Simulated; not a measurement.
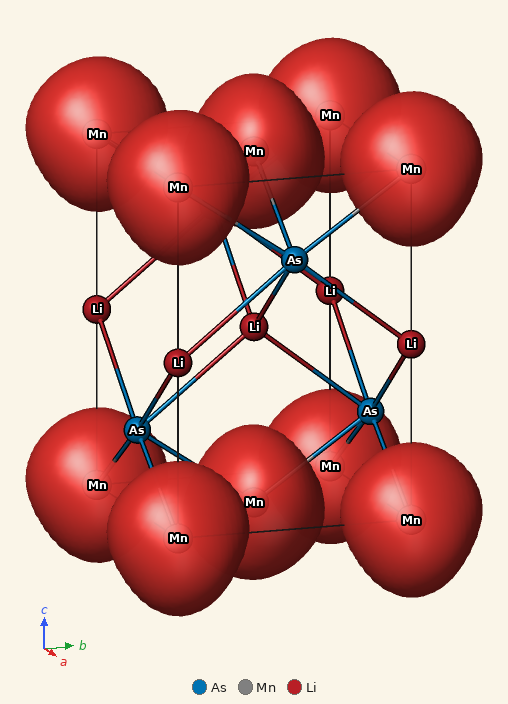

*LiMnAs. Isosurfaces of the spin density at +0.05 (red) and −0.05 e/Å³ (blue), seen slightly off an axis. Sticks mark near contacts.*

Space group P4/nmm; the SCF solution may not be the lowest one; the program warned that another magnetic order may lie lower; spin-polarised.

The calculation used Kohn-Sham DFT of a periodic cell, PBE with D4, built-in PAW.

```
As Mn Li
1.0
     4.25623    0.00000    0.00000
     0.00000    4.25623    0.00000
     0.00000    0.00000    6.21431
As Mn Li
2 2 2
Direct
  0.50000 0.00000 0.23252
  0.00000 0.50000 0.76748
  0.50000 0.50000 0.00000
  0.00000 0.00000 0.00000
  0.50000 0.50000 0.50000
  0.00000 0.00000 0.50000
```

Question: Where is the spin, and how is it ordered?

Answer: The spin density sits on Mn: +3.6 μB (×2) in one cell of 6 atoms: parallel moments (a ferromagnetic arrangement) in this solution. The cell of the calculation (6 atoms) carries 8.0 μB of net spin moment. Only one sign reaches the isovalue.

The PBE+D4 cell relaxation behind this (6 atoms in its input) needed 69 s (wall time) on 2 threads of Intel Xeon 6975P-C (Granite Rapids), with a peak memory of 0.63 GiB. The host was shared with other jobs. The program was a development build.
